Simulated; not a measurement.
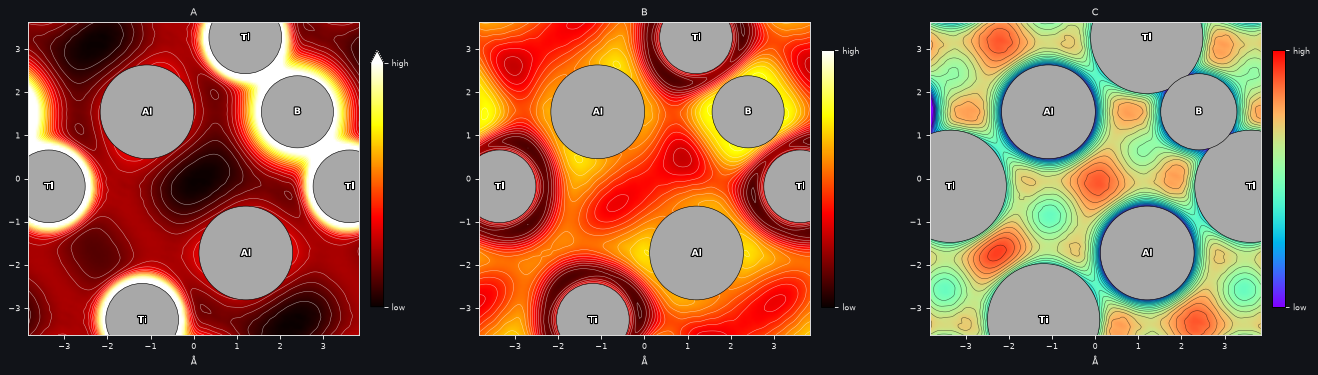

Ti₈Al₈B (cell with a defect): 3 fields on the (11̄0) plane of the calculation cell, with unlabelled colour scales. Grey discs cover the atomic cores.

Computed without spin polarisation.

Method: DFT PBE, scalar-relativistic, plane waves, PAW.

```yaml
crystal:
  lattice:
    - [5.64328, 0.00000, 4.07827]
    - [0.00000, -5.64328, -4.07827]
    - [0.00000, 5.64328, -4.07827]
  atoms:
    - { symbol: Ti, position: [0.24615, 0.49624, 0.25055] }
    - { symbol: Ti, position: [0.24588, 0.24945, 0.49719] }
    - { symbol: Ti, position: [0.26328, 0.74938, 0.01401] }
    - { symbol: Ti, position: [0.26300, 0.01304, 0.75034] }
    - { symbol: Ti, position: [0.75258, 0.24939, 0.00388] }
    - { symbol: Ti, position: [0.73546, 0.48532, 0.75018] }
    - { symbol: Ti, position: [0.75282, 0.00309, 0.25068] }
    - { symbol: Ti, position: [0.73580, 0.74943, 0.48655] }
    - { symbol: Al, position: [0.49952, 0.74943, 0.75038] }
    - { symbol: Al, position: [0.49949, 0.49949, 0.00038] }
    - { symbol: Al, position: [0.49933, 0.99928, 0.50027] }
    - { symbol: Al, position: [0.49926, 0.24945, 0.25040] }
    - { symbol: Al, position: [0.99951, 0.49372, 0.49452] }
    - { symbol: Al, position: [0.99940, 0.74936, 0.25021] }
    - { symbol: Al, position: [0.99940, 0.24950, 0.75061] }
    - { symbol: Al, position: [0.99947, 0.00554, 0.00640] }
    - { symbol: B, position: [0.99929, 0.74936, 0.75048] }
```

**The panels show electron localisation function, electrostatic potential energy of an electron and valence pseudo-density in some order. Assign them.**

Panel A: valence pseudo-density. Panel B: electron localisation function. Panel C: electrostatic potential energy of an electron (low next to the atoms, rising into the space between them).

Time and hardware: a run of the PBE relaxation behind this (17 atoms in its input) took 68 s on 4 threads of Intel Xeon Platinum 8488C (Sapphire Rapids), with a peak memory of 1.1 GiB. Command: `dft run input.yaml --threads 4 --pin off --max-ram 8192MiB --backend cpu --events-out ev --progress --plain --runs-dir out`. The host was shared, and the program was a development build.
